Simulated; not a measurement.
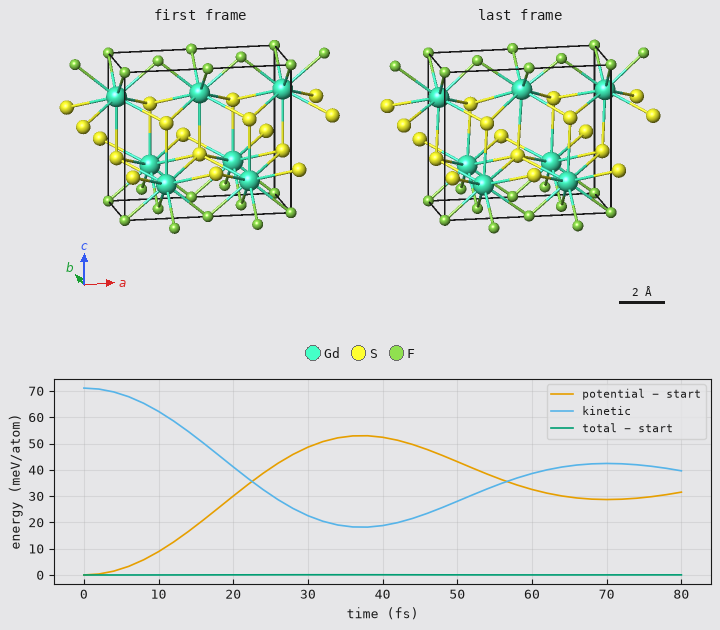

A Born-Oppenheimer molecular dynamics run of a 12-atom cell of GdSF (built on the GdSF-type type), 80 fs long. Style: ball-and-stick. Shown: the simulation cell, slightly off an axis. Bonds to atoms that aren't drawn are left out.

Theory: DFT PBE, scalar-relativistic, plane waves, PAW. Set-up: plane-wave cutoff 420 eV; k-point mesh 2 × 4 × 2; Gaussian smearing 0.05 eV; spin collinear; constant energy (NVE); velocities drawn for 600 K; time step 2 fs.

Input
```yaml
crystal:
  lattice:
    - [7.6998214148, 0.0, 0.0]
    - [0.0, 3.8499107074, 0.0]
    - [0.0, 0.0, 6.9164470673]
  atoms:
    - { symbol: Gd, position: [0.25, 1.0, 0.2302672254], spin: 7.54 }
    - { symbol: Gd, position: [0.5, 0.5, 0.7697327746], spin: 7.54 }
    - { symbol: S, position: [0.25, 1.0, 0.6444402416] }
    - { symbol: S, position: [0.5, 0.5, 0.3555597584] }
    - { symbol: F, position: [0.0, 0.0, 0.0] }
    - { symbol: F, position: [0.25, 0.5, 0.0] }
    - { symbol: Gd, position: [0.75, 1.0, 0.2302672254], spin: 7.54 }
    - { symbol: Gd, position: [1.0, 0.5, 0.7697327746], spin: 7.54 }
    - { symbol: S, position: [0.75, 1.0, 0.6444402416] }
    - { symbol: S, position: [1.0, 0.5, 0.3555597584] }
    - { symbol: F, position: [0.5, 0.0, 0.0] }
    - { symbol: F, position: [0.75, 0.5, 0.0] }
basis:
  ecutwfc: 420
  ecutrho_ratio: 4
kpoints:
  mp_grid: { grid: [2, 4, 2] }
hamiltonian:
  xc: pbe
scf:
  occupations: { method: gaussian, width: 0.05 }
  lower_state_search: "off"
output:
  forces: true
  stress: true
  eigenvalues: true
  populations: true
magnetization:
  spin_polarized: true
md:
  timestep: 2.0
  n_steps: 40
  ensemble: nve
  temperature: 600
  initial_velocities: maxwell_boltzmann
  seed: 608519
```

Command:
```bash
dft run input.yaml --threads 8 --pin off --max-ram 12288MiB --backend cpu --events-out ev --progress --plain --runs-dir out
```

> How well is the energy conserved, and can the run be trusted?

The total energy stays between −0.00042 and 0.09 meV per atom of its start. A straight-line fit has a slope that amounts to +0.017 meV per atom over 80 fs (under 0.1 % of the mean kinetic energy), and the ripple about it is 0.2 % of the kinetic energy's fluctuation. With a drift under 2 % and a ripple under 7 %, the integration is accurate. Over the second half the temperature averages 291 K (spread ±69 K). The first frame carries almost no forces, so kinetic energy first flows into potential energy: the temperature drops from 600 to 154 K within 38 fs, and without a thermostat its mean stays below the start. The potential energy still changes at the end, so equilibrium isn't shown. The potential energy in the second half lies on average 36.6 meV per atom above the first frame. The mean pressure there is 1.5 GPa.

The run took of the order of 50 core-minutes on a shared host.
